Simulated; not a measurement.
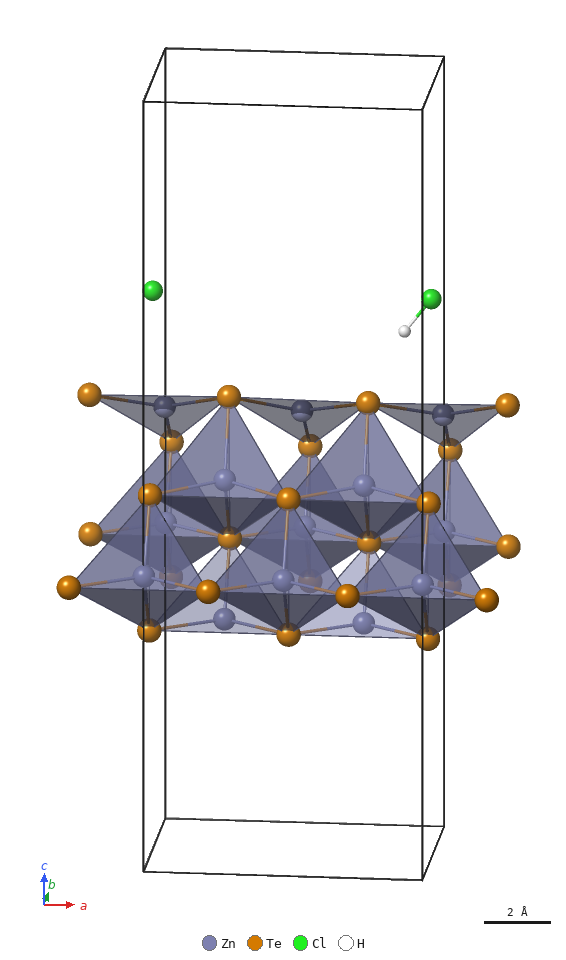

We look at a polyhedral model of the crystal from the side at a slight tilt. The simulation cell is outlined; an atom on or near a face, edge or corner is repeated at each equivalent position. A few atoms beyond the faces are included.

Zn$_{8}$Te$_{8}$HCl, a = 8.60 Å, b = 6.08 Å, c = 24.56 Å, α = 90.00°, β = 90.00°, γ = 90.00°.

All computed values are from the program, DFT PBE+D3(BJ), scalar-relativistic, plane waves, PAW. Settings: an energy cutoff of 420 eV, k-mesh 2×3×1, Gaussian smearing of 0.05 eV, no spin polarisation.

Is the electronic structure metallic or gapped?

Answer. A semiconductor at this level, with a gap of 1.29 eV on the k-mesh (the true edges may lie between mesh points, so the gap can be somewhat smaller).

Its origin is a structure based on an entry of the Crystallography Open Database, from which, or from its relaxed cell, a slab was cut and an adsorbate added. The atoms were relaxed in a fixed cell with DFT PBE+D3(BJ), scalar-relativistic, plane waves, PAW, but for eight held in place.

Some atoms or directions were held in place while the rest relaxed, and force components of up to 0.9 eV/Å remain.

Cost: the PBE+D3(BJ) relaxation behind this (18 atoms in its input) needed 8.6 min (wall time) on 4 threads of Intel Xeon Platinum 8375C (Ice Lake), with a peak memory of 3 GiB. The command was `dft run input.yaml --threads 4 --pin off --max-ram 12288MiB --backend cpu --events-out ev --progress --plain --runs-dir out`. The host was shared, and the program was a development build.
